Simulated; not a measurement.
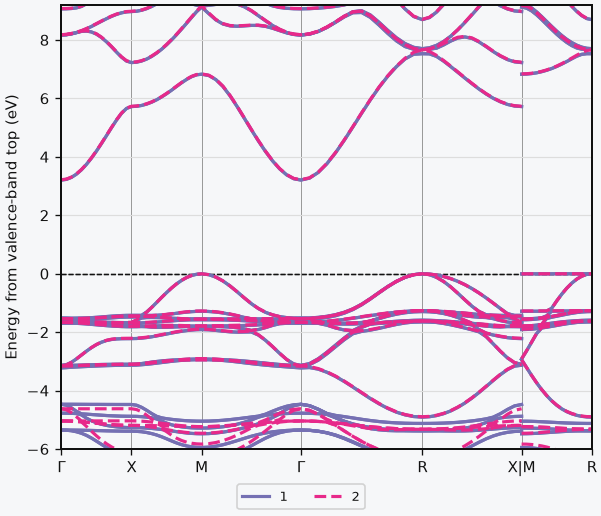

Band structures of cubic perovskite-type RbCdF3, space group Pm-3m, 5 atoms in the cell (cubic a = 4.425 Å), by two methods on the same cell. Each is counted from its own valence-band top.

**Which curve is which? The methods: PBE, PBE+SOC.**

1 is PBE+SOC; 2 is PBE. PBE+SOC gives a gap of 3.21 eV along the path and PBE gives a gap of 3.22 eV along the path. Spin-orbit coupling splits levels that are degenerate without it.

Settings. PBE+SOC: built-in PAW, spin-orbit coupling, no magnetisation, 5×5×5 k mesh, 420 eV cutoff, Fermi-Dirac smearing of 0.05 eV. PBE: built-in PAW, no spin polarisation, no spin-orbit coupling, 5×5×5 k mesh, 420 eV cutoff, Fermi-Dirac smearing of 0.05 eV.

Bands are joined in order of energy. LDA, GGA and most meta-GGA functionals understate gaps. The cell comes from a database of computed structures, and whether it is the stable form of this composition wasn't checked.

Wall time of the runs with 5 atoms in the input: PBE band structure, 4.3 s on 2 threads of Arm Neoverse V2; PBE band structure with spin-orbit coupling, 78 s on 2 threads of Arm Neoverse V1. This isn't a like-for-like benchmark. The hosts were shared, so the times are rough. The program was a development build.
